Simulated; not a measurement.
The coordinates of a crystal:

```yaml
crystal:
  lattice:
    - [4.05696, 0.00000, 0.00000]
    - [0.00000, 4.05696, 0.00000]
    - [0.00000, 0.00000, 8.39156]
  atoms:
    - { symbol: Pd, position: [0.00000, 0.00000, 0.00000] }
    - { symbol: Au, position: [0.00000, 0.50000, 0.25000] }
    - { symbol: Au, position: [0.50000, 0.00000, 0.25000] }
    - { symbol: Au, position: [0.50000, 0.50000, 0.00000] }
    - { symbol: Pd, position: [0.50000, 0.50000, 0.50000] }
    - { symbol: Au, position: [0.50000, 0.00000, 0.75000] }
    - { symbol: Au, position: [0.00000, 0.50000, 0.75000] }
    - { symbol: Au, position: [0.00000, 0.00000, 0.50000] }
```

### What would you see if this were drawn?

The material is PdAu3. It belongs to space group I4/mmm (No. 139) and has a body-centred tetragonal lattice. Counting shared atoms by their share gives 2 Pd, 6 Au, or 8 atoms. Pd is coordinated by twelve Au in a cuboctahedral arrangement at 2.87 to 2.92 Å. Au is coordinated by eight Au and four Pd in a cuboctahedral arrangement (2.87 to 2.92 Å to Au, 2.87 to 2.92 Å to Pd). The bonds build a three-dimensional framework.

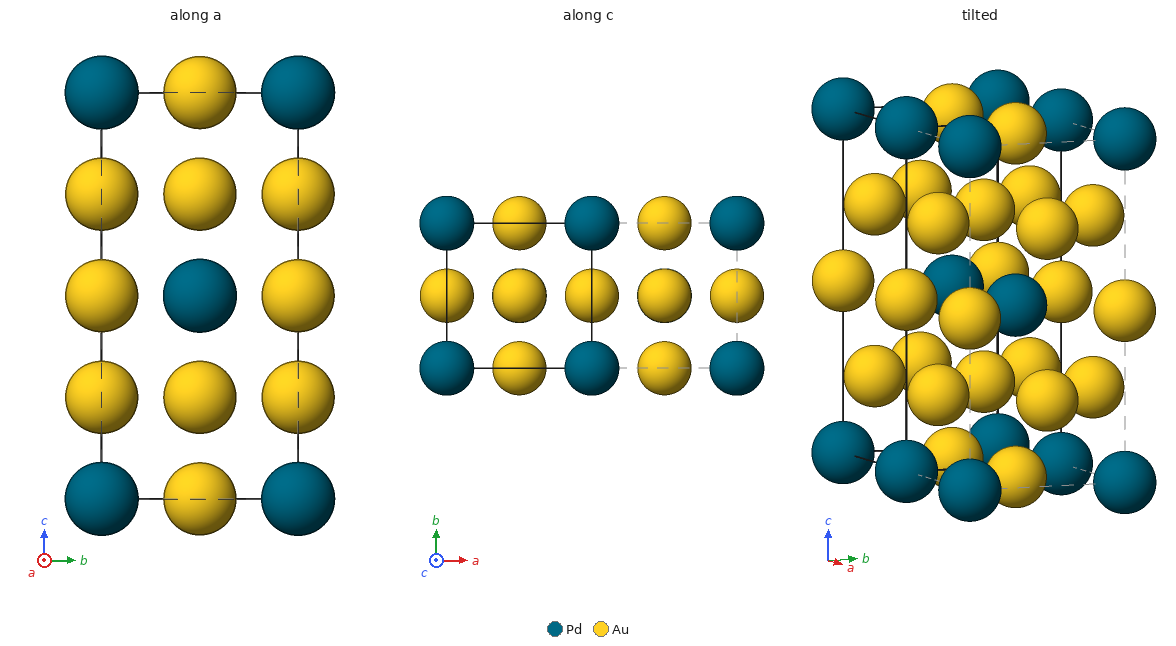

This spheres-only model is shown along the a axis, along the c axis and slightly off an axis. One conventional unit cell is drawn solid; the view covers 2×1×1 cells.

The model was built from a structure listed in the Materials Project. The cell was then strained or its atoms displaced on purpose. It was run through an electronic-structure code as a DFT input.

At this level of theory the cell isn't at rest (stretched, at -9 GPa), so its distances can differ from those at equilibrium, the more so the softer the solid.

The PBEsol single point behind this (4 atoms in its input) needed 59 s on one thread (processor not recorded). The command was `dft run input.yaml --threads 1 --pin off --max-ram 1331MiB --backend cpu --events-out ev --progress --plain --runs-dir out`. The program was a development build.
